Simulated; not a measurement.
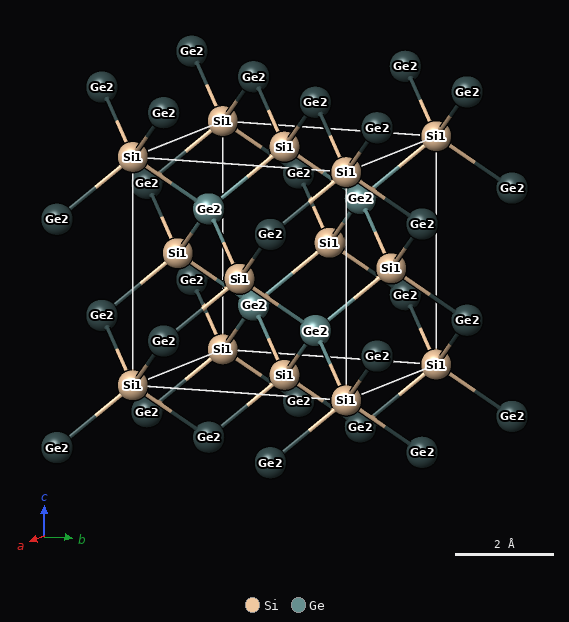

The input geometry (ball-and-stick view of the cell 4 times as large as that of the calculation, set on its symmetry axes, seen slightly off an axis; neighbours outside the cell are drawn fainter; atoms are numbered from 1 in the order of the input). Near neighbours in the crystal (not all of them lie inside the picture): Si has 4 Ge at 2.06 Å; Ge has 4 Si at 2.06 Å.

**GeSi: single-point calculation**

System: GeSi (2 atoms in the cell).
Method: DFT PBE, scalar-relativistic, plane waves, PAW, no spin polarisation.

The structure was made by swapping elements on the sites of another compound; it need not be a known phase. It belongs to a series of runs on one base structure; here: C replaced by Ge, lengths x 1.141, a random strain and shift of atoms within the space group. Figures and captions count atoms from 1; the log counts them from 0 in places.

Input
```yaml
crystal:
  lattice:
    - [0.0, 2.3830702551, 2.3830702551]
    - [2.3830702551, 0.0, 2.3830702551]
    - [2.3830702551, 2.3830702551, 0.0]
  atoms:
    - { symbol: Si, position: [0.0, 0.0, 0.0] }
    - { symbol: Ge, position: [0.75, 0.75, 0.75] }
basis:
  ecutwfc: 420
kpoints:
  mp_grid: { grid: [6, 6, 6] }
hamiltonian:
  xc: pbe
scf:
  occupations: { method: gaussian, width: 0.1 }
output:
  forces: true
  stress: true
  eigenvalues: true
```

Hardware: 1 thread of an Arm (aarch64) CPU, shared host.

Output
```
Engine: dft, aarch64-unknown-linux-gnu
Pseudopotentials: kind: paw
Pseudopotential: Si, paw, valence charge 4, recommended cutoff 420 eV (normal), Si.paw
Pseudopotential: Ge, paw, valence charge 14, recommended cutoff 420 eV (normal), Ge.paw
Functional definition: PBE
  parameter kappa = 0.804
  parameter beta = 0.06672455060314922
  exchange = pbe_x(kappa = kappa, mu = beta*pi^2/3)
  correlation = pbe_c(beta = beta)
Crystal: 2 atoms, lattice volume = 27.067 Å³
Basis set: ecut = 420 eV, 531 PW (Γ), exchange–correlation on 48×48×48 points (8 copies of the dense FFT grid, shifted against one another)
Bands: 13, of which v1, the nominal top of the filled ones, is band 9 counted from 1 (8 counted from 0)
Symmetry: 24 space group operations
Space group: F-43m (ITA 216), of the structure as read, at distance tolerance 3.0e-5 Å
k-points: 16 of 216 (time reversal used)
Non-local potential: Si, projectors of the file, l = 0: 2, l = 1: 2, l = 2: 2
Non-local potential: Ge, projectors of the file, l = 0: 2, l = 1: 2, l = 2: 3, l = 3: 1
PAW form: soft (Blöchl's): semilocal exchange-correlation on the pseudo side does not see the compensation charge
PAW one-centre angular grid: Si, 110 points (default); XC on 64 Gauss nodes
PAW one-centre angular grid: Ge, 590 points (default); XC on 64 Gauss nodes
Initial density: superposition of atomic densities (neutral atoms: chi_scale 0, normalization atom), corrected by the library's trained network
Initial wavefunctions: pseudopotential atomic-orbital guess
Functional: x = pbe(κ = 0.804, μ = 0.2195149727645171), c = pbe(β = 0.06672455060314922)
SCF iter   1: F=—  HF=-4927.237462 eV  |F-HF|=—  |Δ(HF+E_count)|=         —  Δρ=4.03e-3  dr2=6.40e-3  ethr=1.77e-3  ⟨swp⟩=5.5  Hψ=1254  notcnv=0
preconditioner: auto → none  [insulator: Δε(μ)=0.475 eV  Ē_g=22.406 eV  σ=0.100 eV  W_gap=1.00  n_scr=8 (ndim 8)  ℏωp=30.3 eV  f_vac=0.000  D(μ)=0.00/eV (n_scr^D=0)  ε∞_Penn≈2.8]
SCF iter   2: F=—  HF=-4927.235642 eV  |F-HF|=—  |Δ(HF+E_count)|=   1.82e-3  Δρ=3.30e-3  dr2=1.37e-3  ethr=3.56e-5  ⟨swp⟩=2.6  Hψ=476  notcnv=0
SCF iter   3: F=—  HF=-4927.235153 eV  |F-HF|=—  |Δ(HF+E_count)|=   4.88e-4  Δρ=8.08e-4  dr2=1.70e-4  ethr=7.62e-6  ⟨swp⟩=2.6  Hψ=325  notcnv=0
SCF iter   4: F=—  HF=-4927.235161 eV  |F-HF|=—  |Δ(HF+E_count)|=   7.86e-6  Δρ=2.13e-4  dr2=5.74e-6  ethr=9.46e-7  ⟨swp⟩=2.0  Hψ=269  notcnv=0
SCF iter   5: F=—  HF=-4927.235160 eV  |F-HF|=—  |Δ(HF+E_count)|=   8.49e-7  Δρ=7.93e-5  dr2=8.13e-7  ethr=3.19e-8  ⟨swp⟩=2.0  Hψ=350  notcnv=0
SCF iter   6: F=-4927.235160 eV  HF=-4927.235160 eV  |F-HF|=3.17e-8  |Δ(HF+E_count)|=   2.47e-7  Δρ=1.34e-5  dr2=2.86e-8  ethr=5.56e-10  ⟨swp⟩=2.8  Hψ=781  notcnv=0
SCF 1 converged in 6 iterations: F = -4927.235160 eV  dr2 = 2.86e-8
  greatest PAW one-centre occupation: 0.998 electrons in one spin orbital (limit 2), on the Ge atom at site 1 (counted from 0), in its partial waves of l = 2
SCF converged after 6 iterations
Free energy (F): -4927.235160 eV
Harris-Foulkes:  -4927.235160 eV  (|F-HF|=3.17e-8)
Internal energy: -4927.235153 eV  (E = F + TS)
E sigma→0 (E₀):  -4927.235156 eV
Entropy (-TS):   -0.000008 eV (-0.004 meV/atom)
Fermi energy:    13.898404 eV
--- Per-component energies (eV) ---
  E_band       = -52.380094
  E_kinetic    = 170.567216
  E_local      = -2309.511710  (includes V_loc(G=0)·N_el)
  E_nonlocal   = 451.698822
  E_hartree    = 1036.910931
  E_xc         = -139.311717
  E_vxc        = -122.514547  (∫ρ·V_xc dr)
  E_paw        = -2533.602205  (= ΣΔE_a)
  E_vpaw       = -316.451203  (= ΣTr[D̂ρ^β])
  E_aug_tail   = 0.000302  (compensation charges beyond the density's cutoff)
  E_ewald      = -1603.986790
  E_smearing   = -0.000008  (= −TS)
  E_closure    = -0.000000  (closes the sum)
  Σ components = -4927.235160   (vs F -4927.235160, Δ=0.00e0)
--- Forces (eV/Å), atoms counted from 1 ---
  atom   1  Si    -0.00000000     0.00000000    -0.00000000
  atom   2  Ge     0.00000000    -0.00000000     0.00000000
  max |Σ_I F_I| component: 1.94e-16 eV/Å
--- Stress (GPa, compression-positive) ---
      100.180374       0.000000      -0.000000
        0.000000     100.180374       0.000000
       -0.000000       0.000000     100.180374
  P = ⅓ Tr σ = 100.1804 GPa (1001.804 kbar)
--- Band table (eV; the first three rows and the last of 16) ---
  k-point 0: bands = ["-10.9710", "-10.9710", "-10.9710", "-10.8628", "-10.8628", "-2.2040", "14.3185", "14.3185", "14.3185", "16.9289", "16.9289", "16.9289", "21.1928"]
  k-point 1: bands = ["-10.9716", "-10.9635", "-10.9635", "-10.8624", "-10.8624", "-1.6893", "10.8970", "13.5234", "13.5234", "17.4876", "17.9387", "17.9387", "22.1672"]
  k-point 2: bands = ["-10.9735", "-10.9513", "-10.9513", "-10.8588", "-10.8588", "-0.1974", "6.6508", "12.6694", "12.6694", "17.1298", "17.9551", "17.9551", "22.3982"]
  k-point 15: bands = ["-10.9874", "-10.9312", "-10.9096", "-10.8858", "-10.8454", "3.5783", "4.6406", "8.1581", "8.2915", "16.6709", "17.2514", "22.4444", "22.8899"]
```

Key numbers

| quantity | value |
| --- | --- |
| outcome | converged |
| space group (tolerance 0.01 Å) | F-43m (216) |
| electrons treated | 18 |
| free energy | −4927.2352 eV |
| Fermi energy | 13.898 eV |
| gap on the k-point mesh | none (metallic) |
| pressure | 100.18 GPa |
| largest force (length of the vector) | under 0.001 eV/Å |
| wall time | 0.69 s |
| peak memory | 0.26 GiB |

Notes

The cell is under a pressure of 100 GPa at this level, so it is not at its equilibrium volume.
